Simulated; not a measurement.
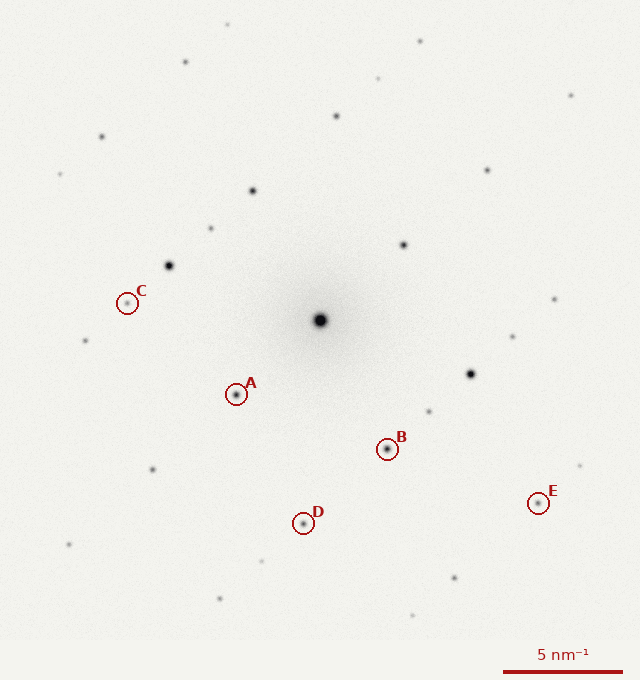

Kinematic zone-axis pattern, calculated for 200 keV electrons with B = 0.5 Å². The zone axis points towards the electron source and the pattern is seen from the source side.

LiNbO3, space group R3c (No. 161), a = 5.123 Å, c = 13.792 Å (hexagonal axes). Structure: coordinates from a relaxation (final pressure about 1.5 GPa) with DFT, PAW plane waves, r2scan.

Spot A is indexed -2 2 2 and spot B -2 -1 2.

What are the indices of the remaining marked spots?

Answer. C = (3/2)A − B = -1 4 1 (d = 1.226 Å). D = A + B = -4 1 4 (d = 1.159 Å). E = −A + 2B = -2 -4 2 (d = 0.832 Å).

Find the zone axis.

Answer. The cross product of A and B is parallel to [101]; every spot obeys hu + kv + lw = 0.

The run behind this (10 atoms in its input) needed 55 s of wall time on 2 threads of Intel Xeon 6975P-C (Granite Rapids), with a peak memory of 0.73 GiB. The host was shared with other jobs. The program was a development build.
